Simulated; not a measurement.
## What a change does: single-point calculation on LaNiSi2

System: LaNiSi2 (Cmcm, 16 atoms in the cell).
Method of run 1: DFT, PBE, dispersion d3bj, plane waves, PAW, no spin polarisation.

The structure derives from a Materials Project entry. Text and figures count atoms from 1; the logs count them from 0 in places.

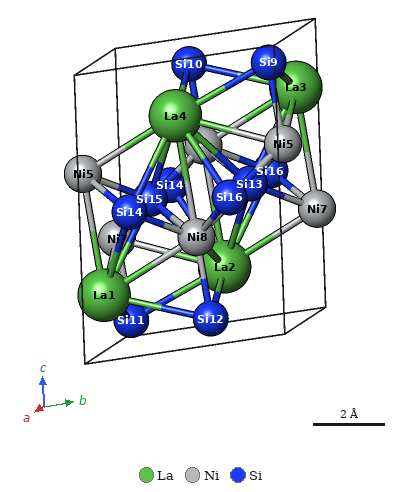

Fig. 1: The structure (ball-and-stick view of the cell of the calculation, seen slightly off an axis; atoms are numbered from 1 in the order of the input). An atom can appear more than once, as a periodic image.

## Input file, run 1
```yaml
crystal:
  lattice:
    - [4.2291541607, 0.0, 4.1172565769]
    - [4.2291541607, 0.0, -4.1172565769]
    - [2.1145770803, 8.3215557866, 0.0]
  atoms:
    - { symbol: La, position: [0.8213482608, 0.0713482608, 0.2146069568] }
    - { symbol: La, position: [0.3213482608, 0.5713482608, 0.2146069568] }
    - { symbol: La, position: [0.1786517392, 0.9286517392, 0.7853930432] }
    - { symbol: La, position: [0.6786517392, 0.4286517392, 0.7853930432] }
    - { symbol: Ni, position: [0.7160337754, 0.9660337754, 0.6358648986] }
    - { symbol: Ni, position: [0.2160337754, 0.4660337754, 0.6358648986] }
    - { symbol: Ni, position: [0.2839662246, 0.0339662246, 0.3641351014] }
    - { symbol: Ni, position: [0.7839662246, 0.5339662246, 0.3641351014] }
    - { symbol: Si, position: [0.6453387012, 0.8953387012, 0.9186451952] }
    - { symbol: Si, position: [0.1453387012, 0.3953387012, 0.9186451952] }
    - { symbol: Si, position: [0.3546612988, 0.1046612988, 0.0813548048] }
    - { symbol: Si, position: [0.8546612988, 0.6046612988, 0.0813548048] }
    - { symbol: Si, position: [0.499845039, 0.749845039, 0.5006198439] }
    - { symbol: Si, position: [0.999845039, 0.249845039, 0.5006198439] }
    - { symbol: Si, position: [0.500154961, 0.250154961, 0.4993801561] }
    - { symbol: Si, position: [0.000154961, 0.750154961, 0.4993801561] }
basis:
  ecutwfc: 420
  xc_grid: 2
kpoints:
  mp_grid: { grid: [4, 4, 3], shift: [0.5, 0.5, 0.5] }
hamiltonian:
  xc: pbe
  dispersion: d3bj
scf:
  occupations: { method: gaussian, width: 0.05 }
output:
  forces: true
  eigenvalues: true
  stress: true
```

Command:
```bash
dft run input.yaml --threads 8 --pin off --max-ram 14336MiB --backend cpu --events-out ev --progress --plain --runs-dir out
```

Hardware: 8 threads of Intel Xeon (Sapphire Rapids), 32 GiB of memory available, shared host.

## Output, shortened to warnings, some set-up lines, iterations and results (run 1)
```
Basis set: ecut = 420 eV, 5665 PW (Γ), exchange–correlation on 80×80×120 points (8 copies of the dense FFT grid, shifted against one another)
Symmetry: 8 space group operations
k-points: 16 of 48
Initial density: superposition of atomic densities (neutral atoms: chi_scale 0, normalization atom), corrected by the library's trained network
[...]
SCF iter   1: F=—  HF=-53465.721036 eV  |F-HF|=—  |Δ(HF+E_count)|=         —  Δρ=3.60e-3  dr2=6.63e-2  ethr=1.77e-3  ⟨swp⟩=8.2  Hψ=6242  notcnv=0  defer=17
SCF iter   2: F=—  HF=-53465.718253 eV  |F-HF|=—  |Δ(HF+E_count)|=   2.78e-3  Δρ=1.80e-3  dr2=2.41e-2  ethr=4.48e-5  ⟨swp⟩=2.0  Hψ=2833  notcnv=0  defer=50
SCF iter   3: F=—  HF=-53465.715660 eV  |F-HF|=—  |Δ(HF+E_count)|=   2.59e-3  Δρ=1.73e-3  dr2=1.15e-2  ethr=1.63e-5  ⟨swp⟩=2.0  Hψ=1855  notcnv=0  defer=50
SCF iter   4: F=—  HF=-53465.714553 eV  |F-HF|=—  |Δ(HF+E_count)|=   1.11e-3  Δρ=5.27e-4  dr2=6.26e-4  ethr=7.79e-6  ⟨swp⟩=2.1  Hψ=1588  notcnv=0  defer=50
SCF iter   5: F=—  HF=-53465.714535 eV  |F-HF|=—  |Δ(HF+E_count)|=   1.80e-5  Δρ=9.29e-5  dr2=3.72e-5  ethr=4.23e-7  ⟨swp⟩=2.0  Hψ=1813  notcnv=0  defer=50
SCF iter   6: F=—  HF=-53465.714483 eV  |F-HF|=—  |Δ(HF+E_count)|=   5.18e-5  Δρ=4.54e-5  dr2=7.30e-6  ethr=2.52e-8  ⟨swp⟩=2.0  Hψ=2472  notcnv=0  defer=55
SCF iter   7: F=—  HF=-53465.714482 eV  |F-HF|=—  |Δ(HF+E_count)|=   8.28e-7  Δρ=1.64e-5  dr2=6.23e-7  ethr=4.93e-9  ⟨swp⟩=2.1  Hψ=2138  notcnv=0  defer=55
SCF iter   8: F=-53465.714482 eV  HF=-53465.714482 eV  |F-HF|=6.48e-9  |Δ(HF+E_count)|=   6.68e-8  Δρ=1.98e-6  dr2=1.60e-8  ethr=6.76e-11  ⟨swp⟩=13.6  Hψ=7150  notcnv=0
SCF 1 converged in 8 iterations: F = -53465.714482 eV  dr2 = 1.60e-8
SCF converged after 8 iterations
Free energy (F): -53465.714482 eV
Harris-Foulkes:  -53465.714482 eV  (|F-HF|=6.48e-9)
Internal energy: -53465.708132 eV  (E = F + TS)
E sigma→0 (E₀):  -53465.711307 eV
Entropy (-TS):   -0.006350 eV (-0.397 meV/atom)
Fermi energy:    12.210967 eV
--- Per-component energies (eV) ---
  E_band       = -1464.654108
  E_kinetic    = 2240.292789
  E_local      = -23537.492610  (includes V_loc(G=0)·N_el)
  E_nonlocal   = 3118.915966
  E_hartree    = 10252.494736
  E_xc         = -1350.151645
  E_vxc        = -1418.088428  (∫ρ·V_xc dr)
  E_paw        = -32284.372651  (= ΣΔE_a)
  E_vpaw       = -2373.264607  (= ΣTr[D̂ρ^β])
  E_aug_tail   = 0.001980  (compensation charges beyond the density's cutoff)
  E_ewald      = -11898.467708
  E_disp       = -6.928988  (pairwise vdW)
  E_smearing   = -0.006350  (= −TS)
  E_closure    = 0.000000  (closes the sum)
  Σ components = -53465.714482   (vs F -53465.714482, Δ=0.00e0)
--- Forces (eV/Å), atoms counted from 1 ---
  atom   1  La     0.00730821     0.00887470    -0.00000000
  atom   2  La     0.00730821     0.00887470    -0.00000000
  atom   3  La    -0.00730821    -0.00887470     0.00000000
  atom   4  La    -0.00730821    -0.00887470     0.00000000
  atom   5  Ni    -0.02049728    -0.03274203     0.00000000
  atom   6  Ni    -0.02049728    -0.03274203     0.00000000
  atom   7  Ni     0.02049728     0.03274203     0.00000000
  atom   8  Ni     0.02049728     0.03274203     0.00000000
  atom   9  Si     0.01024642    -0.01864620     0.00000000
  atom  10  Si     0.01024642    -0.01864620     0.00000000
  atom  11  Si    -0.01024642     0.01864620     0.00000000
  atom  12  Si    -0.01024642     0.01864620     0.00000000
  atom  13  Si     0.01555408     0.02183363    -0.00000000
  atom  14  Si     0.01555408     0.02183363    -0.00000000
  atom  15  Si    -0.01555408    -0.02183363     0.00000000
  atom  16  Si    -0.01555408    -0.02183363     0.00000000
  max |Σ_I F_I| component: 1.39e-17 eV/Å
--- Stress (GPa, compression-positive) ---
       -3.747796      -0.022753       0.000000
       -0.022753      -3.884992       0.000000
        0.000000       0.000000      -4.114091
  P = ⅓ Tr σ = -3.9156 GPa (-39.156 kbar)
```

The input of run 2 differs as follows (lines with − go, lines with + come):
```diff
-  mp_grid: { grid: [4, 4, 3], shift: [0.5, 0.5, 0.5] }
+  mp_grid: { grid: [4, 4, 3], shift: [0.5, 0.5, 0.0] }
-  dispersion: d3bj
```

How does run 2 compare with run 1?

The total energies belong to different models, so their difference says nothing on which is more stable or more accurate. The pressure goes from −3.92 to −0.06 GPa. The number of SCF iterations is the same.

## Output, shortened to warnings, some set-up lines, iterations and results (run 2)
```
Basis set: ecut = 420 eV, 5665 PW (Γ), exchange–correlation on 80×80×120 points (8 copies of the dense FFT grid, shifted against one another)
Symmetry: 8 space group operations
k-points: 16 of 48
Initial density: superposition of atomic densities (neutral atoms: chi_scale 0, normalization atom), corrected by the library's trained network
[...]
SCF iter   1: F=—  HF=-53458.821093 eV  |F-HF|=—  |Δ(HF+E_count)|=         —  Δρ=3.90e-3  dr2=7.85e-2  ethr=1.77e-3  ⟨swp⟩=8.1  Hψ=6446  notcnv=0  defer=21
SCF iter   2: F=—  HF=-53458.816972 eV  |F-HF|=—  |Δ(HF+E_count)|=   4.12e-3  Δρ=1.79e-3  dr2=2.68e-2  ethr=5.31e-5  ⟨swp⟩=2.1  Hψ=2816  notcnv=0  defer=53
SCF iter   3: F=—  HF=-53458.814114 eV  |F-HF|=—  |Δ(HF+E_count)|=   2.86e-3  Δρ=1.85e-3  dr2=1.26e-2  ethr=1.81e-5  ⟨swp⟩=2.0  Hψ=1883  notcnv=0  defer=53
SCF iter   4: F=—  HF=-53458.812902 eV  |F-HF|=—  |Δ(HF+E_count)|=   1.21e-3  Δρ=4.59e-4  dr2=4.86e-4  ethr=8.49e-6  ⟨swp⟩=2.2  Hψ=1547  notcnv=0  defer=53
SCF iter   5: F=—  HF=-53458.812883 eV  |F-HF|=—  |Δ(HF+E_count)|=   1.94e-5  Δρ=1.08e-4  dr2=5.06e-5  ethr=3.29e-7  ⟨swp⟩=2.0  Hψ=2033  notcnv=0  defer=53
SCF iter   6: F=—  HF=-53458.812832 eV  |F-HF|=—  |Δ(HF+E_count)|=   5.09e-5  Δρ=4.33e-5  dr2=8.52e-6  ethr=3.42e-8  ⟨swp⟩=2.1  Hψ=2436  notcnv=0  defer=65
SCF iter   7: F=—  HF=-53458.812830 eV  |F-HF|=—  |Δ(HF+E_count)|=   1.26e-6  Δρ=1.06e-5  dr2=3.05e-7  ethr=5.76e-9  ⟨swp⟩=2.0  Hψ=2173  notcnv=0  defer=65
SCF iter   8: F=-53458.812830 eV  HF=-53458.812830 eV  |F-HF|=1.73e-8  |Δ(HF+E_count)|=   2.75e-8  Δρ=3.28e-6  dr2=2.51e-8  ethr=6.76e-11  ⟨swp⟩=13.6  Hψ=7276  notcnv=0
SCF 1 converged in 8 iterations: F = -53458.812830 eV  dr2 = 2.51e-8
SCF converged after 8 iterations
Free energy (F): -53458.812830 eV
Harris-Foulkes:  -53458.812830 eV  (|F-HF|=1.73e-8)
Internal energy: -53458.806129 eV  (E = F + TS)
E sigma→0 (E₀):  -53458.809480 eV
Entropy (-TS):   -0.006701 eV (-0.419 meV/atom)
Fermi energy:    12.208546 eV
--- Per-component energies (eV) ---
  E_band       = -1464.300354
  E_kinetic    = 2240.354759
  E_local      = -23537.948864  (includes V_loc(G=0)·N_el)
  E_nonlocal   = 3118.838250
  E_hartree    = 10252.969564
  E_xc         = -1350.161060
  E_vxc        = -1418.103557  (∫ρ·V_xc dr)
  E_paw        = -32284.393050  (= ΣΔE_a)
  E_vpaw       = -2373.359233  (= ΣTr[D̂ρ^β])
  E_aug_tail   = 0.001981  (compensation charges beyond the density's cutoff)
  E_ewald      = -11898.467708
  E_smearing   = -0.006701  (= −TS)
  E_closure    = -0.000000  (closes the sum)
  Σ components = -53458.812830   (vs F -53458.812830, Δ=0.00e0)
--- Forces (eV/Å), atoms counted from 1 ---
  atom   1  La    -0.00460461     0.01816348    -0.00000000
  atom   2  La    -0.00460461     0.01816348    -0.00000000
  atom   3  La     0.00460461    -0.01816348    -0.00000000
  atom   4  La     0.00460461    -0.01816348    -0.00000000
  atom   5  Ni     0.02242242    -0.03204552     0.00000000
  atom   6  Ni     0.02242242    -0.03204552     0.00000000
  atom   7  Ni    -0.02242242     0.03204552     0.00000000
  atom   8  Ni    -0.02242242     0.03204552     0.00000000
  atom   9  Si    -0.00739426     0.00740508     0.00000000
  atom  10  Si    -0.00739426     0.00740508     0.00000000
  atom  11  Si     0.00739426    -0.00740508     0.00000000
  atom  12  Si     0.00739426    -0.00740508     0.00000000
  atom  13  Si    -0.00751526     0.00915604    -0.00000000
  atom  14  Si    -0.00751526     0.00915604    -0.00000000
  atom  15  Si     0.00751526    -0.00915604     0.00000000
  atom  16  Si     0.00751526    -0.00915604     0.00000000
  max |Σ_I F_I| component: 5.20e-18 eV/Å
--- Stress (GPa, compression-positive) ---
        0.431745       0.082354       0.000000
        0.082354      -0.074020       0.000000
        0.000000       0.000000      -0.527491
  P = ⅓ Tr σ = -0.0566 GPa (-0.566 kbar)
```

## The two runs side by side

| quantity | run 1 | run 2 |
| --- | --- | --- |
| outcome | converged | converged |
| free energy per atom (eV) | −3341.6072 | −3341.1758 |
| energy per atom, smearing taken to zero (eV) | −3341.6070 | −3341.1756 |
| gap on the mesh (eV) | 0.00 | 0.00 |
| pressure (GPa) | −3.92 | −0.06 |
| largest force (eV/Å) | 0.039 | 0.039 |
| SCF iterations | 8 | 8 |
| irreducible k-points | 16 | 16 |
| plane waves at Γ | 5665 | 5665 |
| wall time (shared host) | 4.7 s | 4.7 s |

For both runs: The run has no spin polarisation, so a magnetic state may lie lower.
